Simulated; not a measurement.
**BaTa2O6: density, localisation and related maps**

Input

```
crystal:
  lattice:
    - [4.0126015035, 0.0, 0.0]
    - [0.0, 4.0126015035, 0.0]
    - [0.0, 0.0, 8.1181235655]
  atoms:
    - { symbol: Ba, position: [0.0, 0.0, 0.0] }
    - { symbol: O, position: [0.5, 0.5, 0.5] }
    - { symbol: O, position: [0.5, 0.5, 0.0] }
    - { symbol: O, position: [0.0, 0.5, 0.7651308338] }
    - { symbol: O, position: [0.5, 0.0, 0.2348691662] }
    - { symbol: O, position: [0.5, 0.0, 0.7651308338] }
    - { symbol: O, position: [0.0, 0.5, 0.2348691662] }
    - { symbol: Ta, position: [0.5, 0.5, 0.2605576052] }
    - { symbol: Ta, position: [0.5, 0.5, 0.7394423948] }
basis:
  ecutwfc: 420
kpoints:
  mp_grid: { grid: [6, 6, 4] }
hamiltonian:
  xc: pbe
scf:
  occupations: { method: gaussian, width: 0.02 }
output:
  forces: true
  stress: true
  eigenvalues: true
  write_density: true
  write_potential: true
  elf: true
  volumetric_format: npy
relax:
  adjacent_minimum: "off"
  f_tol: 0.01
  max_steps: 50
  cell: { stress_tol: 0.1 }
```

Command:

```sh
dft run input.yaml --threads 8 --pin off --max-ram 14336MiB --backend cpu --events-out ev --progress --plain --runs-dir out
```

Below, planes, directions and counts refer to the conventional cell (a = 3.99 Å, b = 3.99 Å, c = 8.13 Å, α = 90.00°, β = 90.00°, γ = 90.00°).

The fields are those of the run's last geometry, not of the input's.

Space group P4/mmm.

Computed with DFT PBE, scalar-relativistic, plane waves, PAW.

Core electrons are frozen (PAW), and the valence fields are smoothed inside the atomic spheres.

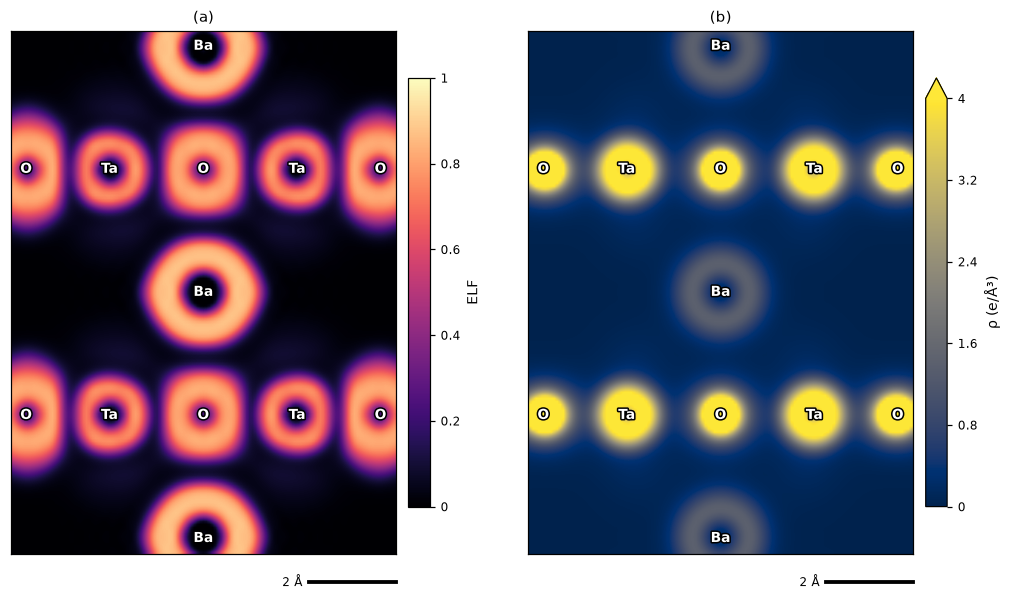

Figure 1. (a) ELF; (b) valence electron density on the (11̄0) plane of the conventional cell.

**What do the fields say about this system?**

The plane passes through Ba, O and Ta nuclei.
Ta–O (1.91 Å): ρ is about 1.1 e/Å³ halfway; the ELF peaks at about 0.85 in the valence shell of O, 0.6 Å from its nucleus, and drops to about 0.25 between the two atoms; no localised pair shows between them.
Ba–O (2.82 Å): ρ is about 0.2 e/Å³ halfway; the ELF is about 0.10 at the midpoint; a closed-shell, largely ionic contact.
Ta–O (2.15 Å): ρ is about 0.58 e/Å³ halfway; the ELF peaks at about 0.80 in the valence shell of O, 0.6 Å from its nucleus, and drops to about 0.15 between the two atoms; no localised pair shows between them.
The density dies away to nearly zero in the voids.
The features right at Ba and Ta lie inside the PAW spheres, where the map follows smoothed inner orbitals and isn't to be read closely.

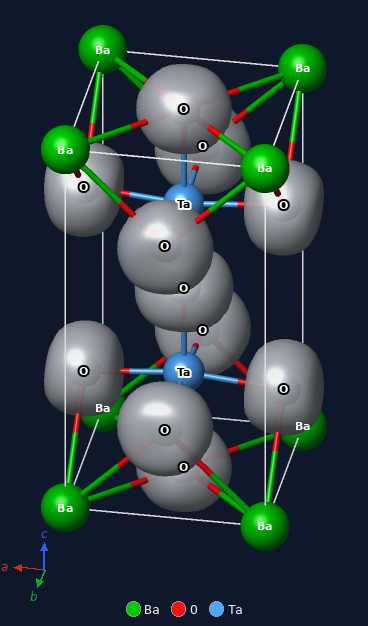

Figure 2. Isosurface of the electron localisation function at 0.65 (grey), seen at an oblique angle. Core shells and regions of very low density are left out. Sticks mark near contacts.

**Identify the bonds, lone pairs and shells in this picture.**

At this value the surface marks out six regions wrapped around O (the valence shell of each), counted in one cell of 9 atoms. Regions shared between cells count once. Along the contacts the grid gives the following. Ba–O (2.81 Å): the ELF is about 0.15 at the midpoint (a largely ionic contact).

**Metal or insulator at this level of theory?**

It is gapped, with a Kohn–Sham gap of 2.2 eV on the k-point mesh, an upper bound to the gap of this method.

Time and hardware: the PBE cell relaxation behind this (9 atoms in its input) needed 11 s of wall time on 8 threads of Arm Neoverse V2, with a peak memory of 0.7 GiB. The host was shared, and the program was a development build.
